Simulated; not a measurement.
**Run report: KScO2, single-point calculation**

KScO2 (R-3m, 4 atoms in the cell), computed with DFT PBE, scalar-relativistic, plane waves, PAW; levels and slopes on a dense k mesh at the converged density, no spin polarisation.

The structure derives from a Materials Project entry. Figures and captions count atoms from 1; the log counts them from 0 in places.

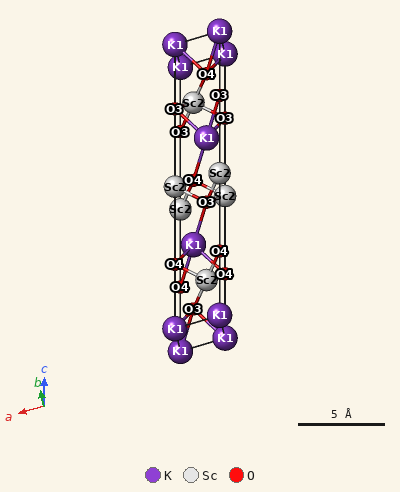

The structure (ball-and-stick view of the cell 3 times as large as that of the calculation, set on its symmetry axes, seen at an oblique angle; atoms are numbered from 1 in the order of the input).

## Summary

| quantity | value |
| --- | --- |
| outcome | converged |
| space group (tolerance 0.01 Å) | R-3m (166) |
| electrons treated | 32 |
| free energy | −4814.5077 eV |
| Fermi energy | 9.587 eV |
| gap on the k-point mesh | 3.67 eV |
| pressure | 2.03 GPa |
| largest force (length of the vector) | 0.020 eV/Å |
| hardware | 1 thread of Arm Neoverse V1, 24 GiB of memory available, shared host |
| wall time | 78 s |
| peak memory | 0.71 GiB |

## The input
```yaml
crystal:
  lattice:
    - [1.61061285, 0.92988776, 6.10781231]
    - [-1.61061285, 0.92988776, 6.10781231]
    - [0.0, -1.85977552, 6.10781231]
  atoms:
    - { symbol: K, position: [0.0, 0.0, 0.0] }
    - { symbol: Sc, position: [0.5, 0.5, 0.5] }
    - { symbol: O, position: [0.77382971, 0.77382971, 0.77382971] }
    - { symbol: O, position: [0.22617029, 0.22617029, 0.22617029] }
basis:
  ecutwfc: 420
kpoints:
  mp_grid: { grid: [18, 18, 18] }
hamiltonian:
  xc: pbe
scf:
  occupations: { method: gaussian, width: 0.05 }
output:
  forces: true
  eigenvalues: true
  eigenstates:
    nscf_kmesh: { grid: [18, 18, 18] }
    top_band: c6
    de_dk: true
    localisation: true
  stress: true
checkpoint:
  write: ck
  compress: false
  write_wavefunctions: false
  write_every: 100000
```

Run as:
```bash
dft run input.yaml --threads 1 --pin off --max-ram 3072MiB --backend cpu --events-out ev --progress --plain --runs-dir out
```

## The program's output
```
basis.fft_grid_basis auto: the FFT boxes are laid along the combinations [[1, 0, -1], [0, 1, -1], [0, 0, 1]] of the cell's own vectors, 3.221, 3.221 and 6.385 Å long. The dense box has 24×24×45 points. Along the cell's own vectors, as sized, it would have 45×45×45, 3.52 times as many. Of the 12 symmetry operations that the crystal satisfies within crystal.symmetry.tolerance (time reversal apart; of a slab, those that keep its plane) the dense box along the cell's own vectors carries 12, and the one as laid loses 8 of those. basis.fft_grid_basis: typed keeps the cell's own vectors: state it where this run's energies or levels are differenced outside the engine with another run's, or held beside a run that keeps those vectors.
Engine: dft, aarch64-unknown-linux-gnu
Pseudopotentials: kind: paw
Pseudopotential: K, paw, valence charge 9, recommended cutoff 420 eV (normal), K.paw
Pseudopotential: Sc, paw, valence charge 11, recommended cutoff 420 eV (normal), Sc.paw
Pseudopotential: O, paw, valence charge 6, recommended cutoff 420 eV (normal), O.paw
Functional definition: PBE
  parameter kappa = 0.804
  parameter beta = 0.06672455060314922
  exchange = pbe_x(kappa = kappa, mu = beta*pi^2/3)
  correlation = pbe_c(beta = beta)
Crystal: 4 atoms, lattice volume = 54.886 Å³
Basis set: ecut = 420 eV, 1071 PW (Γ), FFT grids on a1−a3, a2−a3, a3, exchange–correlation on 48×48×90 points (8 copies of the dense FFT grid, shifted against one another)
Bands: 20, of which v1, the nominal top of the filled ones, is band 16 counted from 1 (15 counted from 0)
Symmetry: 12 space group operations
Space group: R-3m (ITA 166), of the structure as read, at distance tolerance 3.8e-5 Å
k-points: 580 of 5832
Non-local potential: K, projectors of the file, l = 0: 3, l = 1: 2, l = 2: 2
Non-local potential: Sc, projectors of the file, l = 0: 3, l = 1: 2, l = 2: 3, l = 3: 1
Non-local potential: O, projectors of the file, l = 0: 2, l = 1: 2, l = 2: 1
PAW form: soft (Blöchl's): semilocal exchange-correlation on the pseudo side does not see the compensation charge
PAW one-centre angular grid: K, 110 points (default); XC on 64 Gauss nodes
PAW one-centre angular grid: Sc, 590 points (default); XC on 64 Gauss nodes
PAW one-centre angular grid: O, 110 points (default); XC on 64 Gauss nodes
Initial density: superposition of atomic densities (neutral atoms: chi_scale 0, normalization atom), corrected by the library's trained network
Initial wavefunctions: pseudopotential atomic-orbital guess
Functional: x = pbe(κ = 0.804, μ = 0.2195149727645171), c = pbe(β = 0.06672455060314922)
SCF iter   1: F=—  HF=-4814.508150 eV  |F-HF|=—  |Δ(HF+E_count)|=         —  Δρ=1.37e-3  dr2=6.18e-4  ethr=1.77e-3  ⟨swp⟩=5.3  Hψ=56939  notcnv=0
preconditioner: auto → none  [insulator: Δε(μ)=3.660 eV  Ē_g=16.527 eV  σ=0.050 eV  W_gap=1.00  n_scr=16 (ndim 8)  ℏωp=26.5 eV  f_vac=0.018  D(μ)=0.00/eV (n_scr^D=0)  ε∞_Penn≈3.6]
SCF iter   2: F=—  HF=-4814.507667 eV  |F-HF|=—  |Δ(HF+E_count)|=   4.83e-4  Δρ=7.75e-4  dr2=2.78e-4  ethr=1.93e-6  ⟨swp⟩=2.0  Hψ=24931  notcnv=0
SCF iter   3: F=—  HF=-4814.507699 eV  |F-HF|=—  |Δ(HF+E_count)|=   3.21e-5  Δρ=4.69e-4  dr2=9.53e-5  ethr=8.70e-7  ⟨swp⟩=2.0  Hψ=17962  notcnv=0
SCF iter   4: F=—  HF=-4814.507742 eV  |F-HF|=—  |Δ(HF+E_count)|=   4.30e-5  Δρ=1.08e-4  dr2=5.77e-6  ethr=2.98e-7  ⟨swp⟩=2.0  Hψ=15080  notcnv=0
SCF iter   5: F=—  HF=-4814.507748 eV  |F-HF|=—  |Δ(HF+E_count)|=   5.48e-6  Δρ=3.93e-5  dr2=3.17e-7  ethr=1.80e-8  ⟨swp⟩=2.1  Hψ=15552  notcnv=0
SCF iter   6: F=—  HF=-4814.507749 eV  |F-HF|=—  |Δ(HF+E_count)|=   1.07e-6  Δρ=1.30e-5  dr2=2.37e-8  ethr=9.90e-10  ⟨swp⟩=2.0  Hψ=16833  notcnv=0
SCF iter   7: F=—  HF=-4814.507749 eV  |F-HF|=—  |Δ(HF+E_count)|=   1.98e-7  Δρ=2.21e-6  dr2=8.92e-10  ethr=7.41e-11  ⟨swp⟩=2.0  Hψ=20300  notcnv=0
SCF iter   8: F=—  HF=-4814.507749 eV  |F-HF|=—  |Δ(HF+E_count)|=   4.55e-9  Δρ=2.84e-7  dr2=2.41e-11  ethr=2.79e-12  ⟨swp⟩=2.0  Hψ=20300  notcnv=0
SCF iter   9: F=-4814.507749 eV  HF=-4814.507749 eV  |F-HF|=2.73e-12  |Δ(HF+E_count)|=  5.82e-11  Δρ=3.95e-8  dr2=5.96e-13  ethr=1.00e-12  ⟨swp⟩=5.0  Hψ=46905  notcnv=0
SCF 1 converged in 9 iterations: F = -4814.507749 eV  dr2 = 5.96e-13
  greatest PAW one-centre occupation: 0.998 electrons in one spin orbital (limit 2), on the Sc atom at site 1 (counted from 0), in its partial waves of l = 0
```

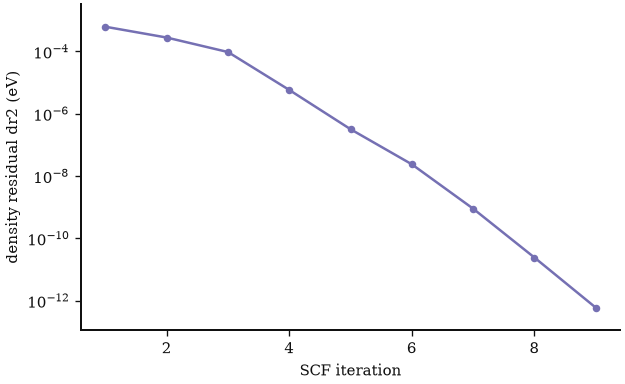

Convergence of the self-consistent field: density residual dr2 against the SCF iteration. The residual falls at every step.

```
NSCF: frozen V_eff on 580 k-points
SCF converged after 9 iterations
Free energy (F): -4814.507749 eV
Harris-Foulkes:  -4814.507749 eV  (|F-HF|=2.73e-12)
Internal energy: -4814.507749 eV  (E = F + TS)
E sigma→0 (E₀):  -4814.507749 eV
Fermi energy:    9.587319 eV
--- Per-component energies (eV) ---
  E_band       = -209.846514
  E_kinetic    = 871.070962
  E_local      = -1981.911472  (includes V_loc(G=0)·N_el)
  E_nonlocal   = 186.968497
  E_hartree    = 708.023746
  E_xc         = -391.443490
  E_vxc        = -488.183815  (∫ρ·V_xc dr)
  E_paw        = -2051.885171  (= ΣΔE_a)
  E_vpaw       = -213.843137  (= ΣTr[D̂ρ^β])
  E_aug_tail   = 0.004931  (compensation charges beyond the density's cutoff)
  E_ewald      = -2155.335751
  E_smearing   = -0.000000  (= −TS)
  E_closure    = 0.000000  (closes the sum)
  Σ components = -4814.507749   (vs F -4814.507749, Δ=0.00e0)
--- Forces (eV/Å), atoms counted from 1 ---
  atom   1  K     -0.00000000     0.00000000     0.00000000
  atom   2  Sc     0.00000000    -0.00000000     0.00000000
  atom   3  O     -0.00000000    -0.00000000    -0.02006477
  atom   4  O      0.00000000    -0.00000000     0.02006477
  max |Σ_I F_I| component: 5.78e-19 eV/Å
--- Stress (GPa, compression-positive) ---
        2.107460      -0.000000       0.000000
        0.000000       2.107460      -0.000000
        0.000000       0.000000       1.866901
  P = ⅓ Tr σ = 2.0273 GPa (20.273 kbar)
--- Band table (eV; the first three rows and the last of 580) ---
  k-point 0: bands = ["-39.3493", "-20.9772", "-18.1509", "-17.7580", "-17.7580", "-8.3767", "-7.6541", "-3.9827", "-3.8326", "-3.8326", "4.8225", "5.8237", "5.8237", "7.5210", "7.7518", "7.7518", "12.4639", "12.6972", "12.6972", "13.1061"]
  k-point 1: bands = ["-39.3475", "-20.9699", "-18.1463", "-17.7756", "-17.7610", "-8.3520", "-7.6568", "-3.9885", "-3.8756", "-3.8422", "4.8702", "5.8040", "5.8412", "7.5297", "7.6222", "7.7161", "12.5818", "12.6863", "12.7470", "13.1357"]
  k-point 2: bands = ["-39.3426", "-20.9487", "-18.1333", "-17.8257", "-17.7696", "-8.2811", "-7.6658", "-4.0131", "-3.9872", "-3.8697", "5.0015", "5.7512", "5.8918", "7.2842", "7.5539", "7.6192", "12.6310", "12.8847", "12.9039", "13.2161"]
  k-point 579: bands = ["-39.3493", "-20.9799", "-18.1442", "-17.7581", "-17.7581", "-8.5773", "-7.3851", "-4.0829", "-3.8329", "-3.8329", "5.2945", "5.8660", "5.8660", "6.7737", "7.6710", "7.6710", "12.7393", "12.7393", "13.0812", "13.1559"]
--- Fermi surface from the table of eigenstates not read: on its mesh, or on one of the eight of every second point, the electrons fill whole bands (an insulator's do; a metal wants a denser output.eigenstates.nscf_kmesh) ---
```
